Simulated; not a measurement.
TiSi31C32 (cell charge −1, with a compensating background) (cell with a defect)

TiSi31C32 (cell charge −1, with a compensating background) (cell with a defect), 64 atoms, a = 8.19 Å, b = 8.19 Å, c = 10.13 Å, α = 90.00°, β = 90.00°, γ = 98.21°.

Spin-polarised.

These are results of an electronic-structure code, DFT PBE, scalar-relativistic, plane waves, PAW, not measurements.

Core electrons are frozen (PAW), and the valence fields are smoothed inside the atomic spheres.

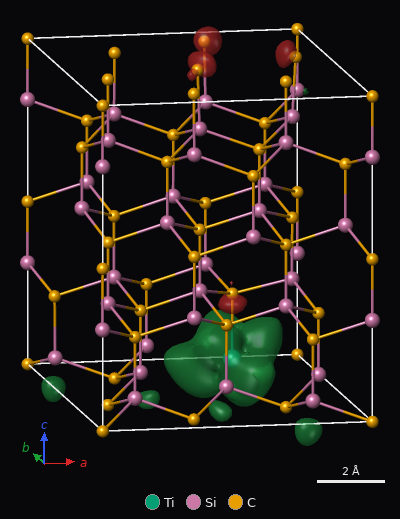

Figure 1. Isosurfaces of the magnetisation density (up minus down) at +0.008 (green) and −0.008 e/Å³ (red), seen slightly off an axis. Sticks mark near contacts.

Q: Describe the spin distribution.

A: The largest spin moments sit on Ti: +0.4 μB in one cell of 64 atoms: with much of the spin spread outside that site. The cell of the calculation (64 atoms) carries 1.0 μB of net spin moment.

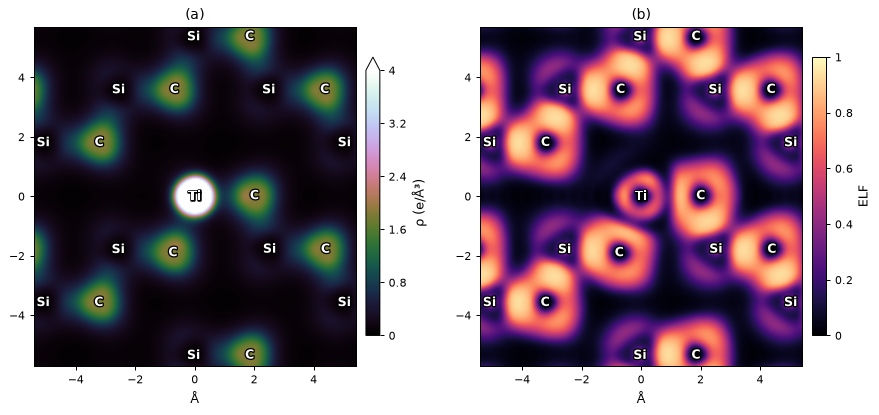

Figure 2. (a) valence charge density (pseudo); (b) ELF on the (11̄0) plane of the calculation cell.

Q: Interpret the plot.

A: The section cuts through Ti, Si and C sites. Si–C (1.86 Å): the density is about 0.9 e/Å³ at the midpoint; the ELF peaks at about 0.90 between the atoms (localised, covalent bonding). Ti–C (2.02 Å): ρ is about 0.73 e/Å³ halfway; the ELF peaks at about 0.85 in the valence shell of C, 0.7 Å from its nucleus, and is about 0.40 at the midpoint. Si–C (1.90 Å): ρ is about 0.86 e/Å³ halfway; the ELF peaks at about 0.95 between the atoms, as expected for a covalent bond. Between the atoms the lowest density in this plane is 0.04 e/Å³. The features right at Ti lie inside the PAW spheres, where the map follows smoothed inner orbitals and isn't to be read closely.

Time and hardware: the PBE relaxation behind this (64 atoms in its input) took 3.3 min (wall time) on 8 threads of Arm Neoverse V2, with a peak memory of 4.8 GiB. Launch command: `dft run input.yaml --threads 8 --pin off --max-ram 20480MiB --backend cpu --events-out ev --progress --plain --runs-dir out`. The host was shared, and the program was a development build.
